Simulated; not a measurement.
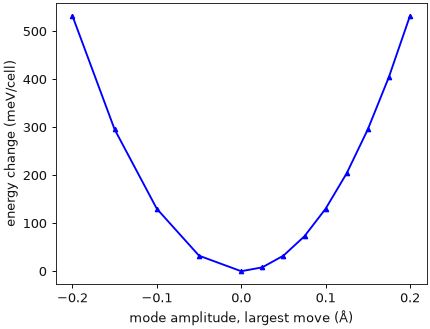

Caption: Energy change against mode amplitude for TaSi₂, space group P6_222 (No. 180).

The points at mode amplitude −0.15, −0.05, 0.1 and 0.2 follow from computed ones by symmetry.

The energy rises on both sides of the starting structure, which is therefore the lowest of these points. The energy change is 532.4 meV/cell at mode amplitude −0.200 Å and 532.4 meV/cell at 0.200 Å; the lowest computed point is at mode amplitude 0.000 Å (0.0 meV/cell), and no other minimum shows. The harmonic force constant k (E = k x²/2 near the start) is 25.9 eV/Å². The phonon wavenumber is 106 cm⁻¹.

Computed with an electronic-structure code: a normal mode of the cell frozen into a crystal at growing amplitude, by plane-wave density functional theory with PAW datasets, free energies less that of the undisturbed cell; scalar-relativistic. Level: PBE, no spin polarisation.

```
       setting                   value
   wave cutoff                  420 eV
        k mesh                 12×12×6
   occupations                Gaussian
smearing width                 0.15 eV
       k shift  (0, 0, 0) (mesh steps)
         start                 relaxed
```

The given structure:
```xyz
9
Lattice="4.8057 0.0000 0.0000 -2.4029 4.1619 0.0000 0.0000 0.0000 6.5973" Properties=species:S:1:pos:R:3 pbc="T T T"
Ta    2.4029    0.0000    3.2987
Ta    1.2014    2.0809    5.4978
Ta   -1.2014    2.0809    1.0996
Si    0.0000    1.3228    3.2987
Si    3.6601    0.6614    5.4978
Si    1.2573    3.5005    1.0996
Si    2.4029    2.8390    3.2987
Si   -1.2573    3.5005    5.4978
Si    1.1456    0.6614    1.0996
```

Displacement pattern for amplitude 1 (x, y, z for each atom, in the order of the cell):
```csv
atom,x,y,z
Ta1,0.00,1.00,0.00
Ta2,0.87,-0.50,0.00
Ta3,-0.87,-0.50,0.00
Si4,0.00,0.73,0.00
Si5,0.63,-0.36,0.00
Si6,-0.63,-0.36,0.00
Si7,0.00,0.73,0.00
Si8,0.63,-0.36,0.00
Si9,-0.63,-0.36,0.00
```

Timing: 9 of the runs behind this (PBE single point; inputs of 9 atoms) took 33 to 39 s of wall time each (median 38 s), on 2 threads of Intel Xeon at 2.5 GHz (Skylake/Cascade Lake). Launch command: `dft run input.yaml --threads 2 --pin off --max-ram 5120MiB --backend cpu --events-out ev --progress --plain --runs-dir out`. The hosts were shared with other jobs. The program was a development build.
